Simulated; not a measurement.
## CuO: band-structure calculation (part 1 of 2)

The run: band-structure calculation of CuO (Cccm, 4 atoms in the cell). Method and program: DFT PBE+U, scalar-relativistic, plane waves, PAW, Ueff = 4 eV on Cu d, spin-polarised.

The structure derives from a Materials Project entry. Figures and captions count atoms from 1; the log counts them from 0 in places.

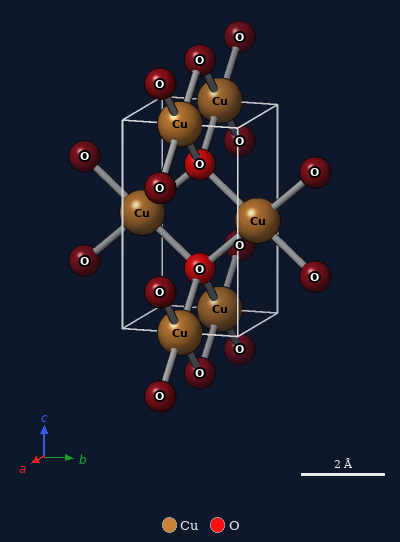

**Figure 1.** The structure as given in the input (ball-and-stick view of the cell of the calculation, seen slightly off an axis; neighbours outside the cell are drawn fainter).

## Input file
```yaml
crystal:
  lattice:
    - [2.082149689, -2.087942439, 0.0]
    - [2.082149689, 2.087942439, 0.0]
    - [0.0, 0.0, 5.1512621043]
  atoms:
    - { symbol: Cu, position: [0.0, 0.5, 0.0], spin: 1.0 }
    - { symbol: Cu, position: [0.5, 0.0, 0.5], spin: 1.0 }
    - { symbol: O, position: [0.5, 0.5, 0.25] }
    - { symbol: O, position: [0.5, 0.5, 0.75] }
basis:
  ecutwfc: 420
kpoints:
  mp_grid: { grid: [14, 14, 8] }
  band_path:
    path:
      - [[0.0, 0.0, 0.0], [-0.5, 0.5, 0.0], [-0.49861473, 0.50138527, 0.0]]
      - [[0.49861473, 0.49861473, 0.0], [0.0, 0.0, 0.0], [0.0, 0.0, 0.5], [0.49861473, 0.49861473, 0.5]]
      - [[-0.49861473, 0.50138527, 0.5], [-0.5, 0.5, 0.5], [-0.5, 0.5, 0.0]]
      - [[0.0, 0.0, 0.0], [0.0, 0.5, 0.0], [0.0, 0.5, 0.5], [0.0, 0.0, 0.5], [-0.5, 0.5, 0.5]]
    npoints: 14
hamiltonian:
  xc: pbe
  hubbard: { sites: [{ species: Cu, l: d, u_eff: 4.0 }] }
scf:
  occupations: { method: gaussian, width: 0.1 }
  n_extra_bands: 10
output:
  forces: true
  stress: true
  eigenvalues: true
  populations: true
  dos: { projected: true, de: 0.02, nscf_kmesh: { grid: [21, 21, 12] } }
  bader: true
  write_density: true
  write_potential: true
  elf: true
  volumetric_format: npy
magnetization:
  spin_polarized: true
```

Hardware: 1 thread of Arm Neoverse V1, 112 GiB of memory available, shared host.

Run as:
```bash
dft run input.yaml --threads 1 --pin off --max-ram 2560MiB --backend cpu --events-out ev --progress --plain --runs-dir out
```

## The program's output
```
Cu: projections on atomic orbitals take those of the free atom [Ne] 3s2 3p6 3d10 4s1, of charge +0.00 (hamiltonian.pseudopotentials.projection_atoms); the dataset's partial waves leave at most 2.0e-6 of an orbital's norm unspanned inside its sphere
O: projections on atomic orbitals take those of the free atom [He] 2s2 2p4, of charge +0.00 (hamiltonian.pseudopotentials.projection_atoms); the dataset's partial waves leave at most 1.9e-8 of an orbital's norm unspanned inside its sphere
scf.n_extra_bands = 10 over 25 filled bands (N_el = 50.0): the run solves 35 bands
Engine: dft, aarch64-unknown-linux-gnu
Pseudopotentials: kind: paw
Pseudopotential: Cu, paw, valence charge 19, recommended cutoff 420 eV (normal), Cu.paw
Pseudopotential: O, paw, valence charge 6, recommended cutoff 420 eV (normal), O.paw
Functional definition: PBE
  parameter kappa = 0.804
  parameter beta = 0.06672455060314922
  exchange = pbe_x(kappa = kappa, mu = beta*pi^2/3)
  correlation = pbe_c(beta = beta)
Crystal: 4 atoms, lattice volume = 44.789 Å³
Basis set: ecut = 420 eV, 845 PW (Γ), exchange–correlation on 40×40×72 points (8 copies of the dense FFT grid, shifted against one another)
Bands: 35, of which v1, the nominal top of the filled ones, is band 25 counted from 1 (24 counted from 0)
Symmetry: 8 space group operations
Space group: Cccm (ITA 66), of the structure as read, at distance tolerance 3.6e-5 Å
Magnetic group: BNS 66.491 (UNI 589), of the structure as read, at distance tolerance 3.6e-5 Å
k-points: 285 of 1568
Non-local potential: Cu, projectors of the file, l = 0: 3, l = 1: 2, l = 2: 3, l = 3: 1
Non-local potential: O, projectors of the file, l = 0: 2, l = 1: 2, l = 2: 1
PAW form: soft (Blöchl's): semilocal exchange-correlation on the pseudo side does not see the compensation charge
PAW one-centre angular grid: Cu, 590 points (default); XC on 64 Gauss nodes
PAW one-centre angular grid: O, 110 points (default); XC on 64 Gauss nodes
Initial density: superposition of atomic densities (chi_scale 0.1, normalization cell, long waves kept (reshape's long-wave potential 0.00 eV rms))
Starting moments: Σ|m| = 2 μB on 2 of 4 sites
Initial wavefunctions: pseudopotential atomic-orbital guess
Functional: x = pbe(κ = 0.804, μ = 0.2195149727645171), c = pbe(β = 0.06672455060314922)
iter 1 solved again at ethr=2.28e-3 eV; its pass at ethr=3.10e-3 eV (dr2=1.14e0 eV) is discarded
SCF iter   1: F=—  HF=-14380.105833 eV  |F-HF|=—  |Δ(HF+E_count)|=         —  Δρ=1.04e-1 (↑6.95e-2 ↓1.04e-1)  dr2=1.15e0  dr2_m=2.78e0  M=0.501 μB ∫|m|=0.557 μB  β_m=0.30  ethr=2.28e-3  ⟨swp⟩=1.2  Hψ=96058  notcnv=0
preconditioner: auto → Kerker (q_TF=auto, 2.779 Å⁻¹)  [metal: Δε(μ)=0.002 eV  Ē_g=16.242 eV  σ=0.100 eV  W_gap=0.01  n_scr=16 (ndim 8)  ℏωp=32.4 eV  f_vac=0.011  D(μ)=1.96/eV (n_scr^D=16)]
spin=Collinear: Kerker preconditioning applied to the charge; magnetization (m = ρ↑ − ρ↓) channel mixes plain (no charge-response kernel on spin).
SCF iter   2: F=—  HF=-14380.262618 eV  |F-HF|=—  |Δ(HF+E_count)|=   1.57e-1  Δρ=6.21e-2 (↑6.21e-2 ↓5.09e-2)  dr2=1.44e-1  dr2_m=1.18e0  M=0.605 μB ∫|m|=0.657 μB  β_m=0.30  ethr=2.28e-3  ⟨swp⟩=2.5  Hψ=31367  notcnv=0  defer=2
SCF iter   3: F=—  HF=-14380.492246 eV  |F-HF|=—  |Δ(HF+E_count)|=   2.30e-1  Δρ=4.45e-2 (↑4.45e-2 ↓3.59e-2)  dr2=8.79e-2  dr2_m=5.91e-1  M=0.621 μB ∫|m|=0.666 μB  β_m=0.30  ethr=2.89e-4  ⟨swp⟩=2.0  Hψ=33125  notcnv=0  defer=476
SCF iter   4: F=—  HF=-14380.693442 eV  |F-HF|=—  |Δ(HF+E_count)|=   2.01e-1  Δρ=2.90e-2 (↑2.90e-2 ↓2.25e-2)  dr2=2.39e-2  dr2_m=2.69e-1  M=0.659 μB ∫|m|=0.700 μB  β_m=0.30  ethr=1.76e-4  ⟨swp⟩=2.2  Hψ=31231  notcnv=0  defer=476
SCF iter   5: F=—  HF=-14380.739383 eV  |F-HF|=—  |Δ(HF+E_count)|=   4.59e-2  Δρ=2.08e-2 (↑2.08e-2 ↓1.43e-2)  dr2=1.93e-2  dr2_m=1.25e-1  M=0.686 μB ∫|m|=0.725 μB  β_m=0.30  ethr=4.79e-5  ⟨swp⟩=1.7  Hψ=25545  notcnv=0  defer=770
SCF iter   6: F=—  HF=-14380.759621 eV  |F-HF|=—  |Δ(HF+E_count)|=   2.02e-2  Δρ=1.52e-2 (↑1.13e-2 ↓1.52e-2)  dr2=6.07e-3  dr2_m=7.03e-2  M=0.683 μB ∫|m|=0.719 μB  β_m=0.30  ethr=3.86e-5  ⟨swp⟩=2.2  Hψ=26824  notcnv=0  defer=1191
SCF iter   7: F=—  HF=-14380.775273 eV  |F-HF|=—  |Δ(HF+E_count)|=   1.57e-2  Δρ=1.07e-2 (↑7.21e-3 ↓1.07e-2)  dr2=3.56e-3  dr2_m=3.27e-2  M=0.703 μB ∫|m|=0.737 μB  β_m=0.30  ethr=1.21e-5  ⟨swp⟩=2.0  Hψ=30380  notcnv=0  defer=1864
SCF iter   8: F=—  HF=-14380.782473 eV  |F-HF|=—  |Δ(HF+E_count)|=   7.20e-3  Δρ=6.71e-3 (↑4.86e-3 ↓6.71e-3)  dr2=1.06e-3  dr2_m=1.36e-2  M=0.728 μB ∫|m|=0.760 μB  β_m=1.00  ethr=7.11e-6  ⟨swp⟩=1.0  Hψ=18089  notcnv=0  defer=1864
SCF iter   9: F=—  HF=-14380.786376 eV  |F-HF|=—  |Δ(HF+E_count)|=   3.90e-3  Δρ=2.15e-3 (↑2.15e-3 ↓1.39e-3)  dr2=1.61e-3  dr2_m=7.16e-4  M=0.760 μB ∫|m|=0.795 μB  β_m=1.00  ethr=2.11e-6  ⟨swp⟩=2.3  Hψ=31098  notcnv=0  defer=1864
SCF iter  10: F=—  HF=-14380.789726 eV  |F-HF|=—  |Δ(HF+E_count)|=   3.35e-3  Δρ=1.83e-3 (↑1.21e-3 ↓1.83e-3)  dr2=1.54e-4  dr2_m=9.12e-4  M=0.796 μB ∫|m|=0.830 μB  β_m=1.00  ethr=2.11e-6  ⟨swp⟩=2.2  Hψ=32006  notcnv=0  defer=1864
SCF iter  11: F=—  HF=-14380.792706 eV  |F-HF|=—  |Δ(HF+E_count)|=   2.98e-3  Δρ=2.37e-3 (↑1.32e-3 ↓2.37e-3)  dr2=1.24e-3  dr2_m=1.13e-3  M=0.835 μB ∫|m|=0.869 μB  β_m=1.00  ethr=3.09e-7  ⟨swp⟩=2.0  Hψ=31547  notcnv=0  defer=1864
SCF iter  12: F=—  HF=-14380.795129 eV  |F-HF|=—  |Δ(HF+E_count)|=   2.42e-3  Δρ=2.53e-3 (↑1.39e-3 ↓2.53e-3)  dr2=1.85e-3  dr2_m=1.16e-3  M=0.875 μB ∫|m|=0.908 μB  β_m=1.00  ethr=3.09e-7  ⟨swp⟩=2.0  Hψ=32921  notcnv=0  defer=1864
SCF iter  13: F=—  HF=-14380.798402 eV  |F-HF|=—  |Δ(HF+E_count)|=   3.27e-3  Δρ=4.12e-3 (↑2.13e-3 ↓4.12e-3)  dr2=7.76e-3  dr2_m=2.18e-3  M=0.927 μB ∫|m|=0.961 μB  β_m=1.00  ethr=3.09e-7  ⟨swp⟩=2.0  Hψ=30111  notcnv=0  defer=1864
SCF iter  14: F=—  HF=-14380.801058 eV  |F-HF|=—  |Δ(HF+E_count)|=   2.66e-3  Δρ=4.35e-3 (↑2.36e-3 ↓4.35e-3)  dr2=9.95e-3  dr2_m=2.14e-3  M=0.980 μB ∫|m|=1.014 μB  β_m=1.00  ethr=3.09e-7  ⟨swp⟩=2.0  Hψ=33238  notcnv=0  defer=1861
SCF iter  15: F=—  HF=-14380.806380 eV  |F-HF|=—  |Δ(HF+E_count)|=   5.32e-3  Δρ=6.50e-3 (↑3.48e-3 ↓6.50e-3)  dr2=2.48e-2  dr2_m=4.03e-3  M=1.050 μB ∫|m|=1.085 μB  β_m=1.00  ethr=3.09e-7  ⟨swp⟩=2.0  Hψ=30520  notcnv=0  defer=1861
SCF iter  16: F=—  HF=-14380.810593 eV  |F-HF|=—  |Δ(HF+E_count)|=   4.21e-3  Δρ=7.09e-3 (↑4.06e-3 ↓7.09e-3)  dr2=3.24e-2  dr2_m=4.34e-3  M=1.125 μB ∫|m|=1.161 μB  β_m=1.00  ethr=3.09e-7  ⟨swp⟩=2.0  Hψ=33041  notcnv=0  defer=1861
SCF iter  17: F=—  HF=-14380.815053 eV  |F-HF|=—  |Δ(HF+E_count)|=   4.46e-3  Δρ=7.56e-3 (↑4.41e-3 ↓7.56e-3)  dr2=3.65e-2  dr2_m=5.19e-3  M=1.207 μB ∫|m|=1.245 μB  β_m=1.00  ethr=3.09e-7  ⟨swp⟩=2.0  Hψ=31192  notcnv=0  defer=1854
SCF iter  18: F=—  HF=-14380.826054 eV  |F-HF|=—  |Δ(HF+E_count)|=   1.10e-2  Δρ=1.10e-2 (↑6.16e-3 ↓1.10e-2)  dr2=7.47e-2  dr2_m=1.14e-2  M=1.328 μB ∫|m|=1.367 μB  β_m=1.00  ethr=3.09e-7  ⟨swp⟩=2.0  Hψ=33515  notcnv=0  defer=1852
SCF iter  19: F=—  HF=-14380.846317 eV  |F-HF|=—  |Δ(HF+E_count)|=   2.03e-2  Δρ=1.60e-2 (↑8.97e-3 ↓1.60e-2)  dr2=1.69e-1  dr2_m=2.06e-2  M=1.486 μB ∫|m|=1.528 μB  β_m=1.00  ethr=3.09e-7  ⟨swp⟩=2.0  Hψ=32903  notcnv=0  defer=1853
SCF iter  20: F=—  HF=-14380.862048 eV  |F-HF|=—  |Δ(HF+E_count)|=   1.57e-2  Δρ=1.70e-2 (↑1.06e-2 ↓1.70e-2)  dr2=2.30e-1  dr2_m=1.68e-2  M=1.627 μB ∫|m|=1.672 μB  β_m=1.00  ethr=3.09e-7  ⟨swp⟩=2.0  Hψ=34017  notcnv=0  defer=1852
SCF iter  21: F=—  HF=-14380.876885 eV  |F-HF|=—  |Δ(HF+E_count)|=   1.48e-2  Δρ=1.67e-2 (↑1.15e-2 ↓1.67e-2)  dr2=2.58e-1  dr2_m=1.09e-2  M=1.735 μB ∫|m|=1.785 μB  β_m=0.30  ethr=3.09e-7  ⟨swp⟩=2.2  Hψ=34059  notcnv=0  defer=1852
Mixer restart at iter 21: flushing history
spin-set hold released at iteration 21 (site moments' squared step at or under half its running peak, from the soft ceiling on): the magnetisation degrees of freedom join the quasi-Newton model from the next iteration; the mixer history was flushed
SCF iter  22: F=—  HF=-14380.866089 eV  |F-HF|=—  |Δ(HF+E_count)|=   1.08e-2  Δρ=4.98e-3 (↑4.98e-3 ↓4.43e-3)  dr2=2.72e-2  dr2_m=2.71e-3  M=1.720 μB ∫|m|=1.773 μB  β_m=0.39  ethr=3.09e-7  ⟨swp⟩=3.1  Hψ=47043  notcnv=0  defer=1894
SCF iter  23: F=—  HF=-14380.878844 eV  |F-HF|=—  |Δ(HF+E_count)|=   1.28e-2  Δρ=7.71e-3 (↑3.61e-3 ↓7.71e-3)  dr2=2.97e-2  dr2_m=7.26e-3  M=1.784 μB ∫|m|=1.842 μB  β_m=0.44  ethr=3.09e-7  ⟨swp⟩=2.8  Hψ=41582  notcnv=0  defer=1932
SCF iter  24: F=—  HF=-14380.884249 eV  |F-HF|=—  |Δ(HF+E_count)|=   5.40e-3  Δρ=3.15e-3 (↑2.60e-3 ↓3.15e-3)  dr2=1.63e-3  dr2_m=2.97e-3  M=1.832 μB ∫|m|=1.900 μB  β_m=0.67  ethr=3.09e-7  ⟨swp⟩=3.0  Hψ=41987  notcnv=0  defer=1932
SCF iter  25: F=—  HF=-14380.885249 eV  |F-HF|=—  |Δ(HF+E_count)|=   9.99e-4  Δρ=6.82e-4 (↑6.82e-4 ↓4.82e-4)  dr2=1.56e-4  dr2_m=8.07e-5  M=1.855 μB ∫|m|=1.931 μB  β_m=0.79  ethr=3.09e-7  ⟨swp⟩=2.3  Hψ=33864  notcnv=0  defer=1932
SCF iter  26: F=—  HF=-14380.885371 eV  |F-HF|=—  |Δ(HF+E_count)|=   1.22e-4  Δρ=3.14e-4 (↑3.14e-4 ↓3.05e-4)  dr2=7.23e-5  dr2_m=1.16e-5  M=1.850 μB ∫|m|=1.927 μB  β_m=0.90  ethr=3.09e-7  ⟨swp⟩=2.1  Hψ=30780  notcnv=0  defer=1935
SCF iter  27: F=—  HF=-14380.885381 eV  |F-HF|=—  |Δ(HF+E_count)|=   9.92e-6  Δρ=8.13e-5 (↑8.13e-5 ↓5.44e-5)  dr2=2.93e-6  dr2_m=9.09e-7  M=1.853 μB ∫|m|=1.931 μB  β_m=0.92  ethr=1.45e-7  ⟨swp⟩=2.0  Hψ=27495  notcnv=0  defer=1935
SCF iter  28: F=—  HF=-14380.885385 eV  |F-HF|=—  |Δ(HF+E_count)|=   3.85e-6  Δρ=4.43e-5 (↑2.91e-5 ↓4.43e-5)  dr2=2.44e-6  dr2_m=4.88e-8  M=1.853 μB ∫|m|=1.931 μB  β_m=0.96  ethr=5.86e-9  ⟨swp⟩=2.0  Hψ=25222  notcnv=0  defer=1935
SCF iter  29: F=—  HF=-14380.885385 eV  |F-HF|=—  |Δ(HF+E_count)|=   3.28e-7  Δρ=2.90e-5 (↑1.35e-5 ↓2.90e-5)  dr2=2.30e-7  dr2_m=1.36e-7  M=1.853 μB ∫|m|=1.931 μB  β_m=0.98  ethr=4.88e-9  ⟨swp⟩=2.1  Hψ=25014  notcnv=0  defer=1935
iter 30 did not close the SCF: its close was put off for a magnetic moment that had not settled (scf_convergence_deferred on its scf_iter line)
SCF iter  30: F=-14380.885385 eV  HF=-14380.885385 eV  |F-HF|=6.97e-10  |Δ(HF+E_count)|=   1.16e-7  Δρ=1.11e-5 (↑2.63e-6 ↓1.11e-5)  dr2=4.11e-8  dr2_m=1.16e-8  M=1.853 μB ∫|m|=1.931 μB  β_m=0.99  ethr=2.00e-10  ⟨swp⟩=9.5  Hψ=135175  notcnv=0
SCF iter  31: F=-14380.885385 eV  HF=-14380.885385 eV  |F-HF|=5.49e-10  |Δ(HF+E_count)|=   1.24e-8  Δρ=8.33e-7 (↑7.55e-7 ↓8.33e-7)  dr2=1.04e-9  dr2_m=3.91e-11  M=1.853 μB ∫|m|=1.931 μB  ethr=8.22e-11  ⟨swp⟩=5.0  Hψ=97836  notcnv=0
SCF 1 converged in 31 iterations: F = -14380.885385 eV  dr2 = 1.04e-9
  greatest PAW one-centre occupation: 1.000 electrons in one spin orbital (limit 2), on the Cu atom at site 1 (counted from 0), in its partial waves of l = 0
```

Run time: the PBE+U single point behind this (4 atoms in its input) took 5.8 min (wall time) on one thread of Arm Neoverse V1. The machine was shared with other jobs. The program was a development build.
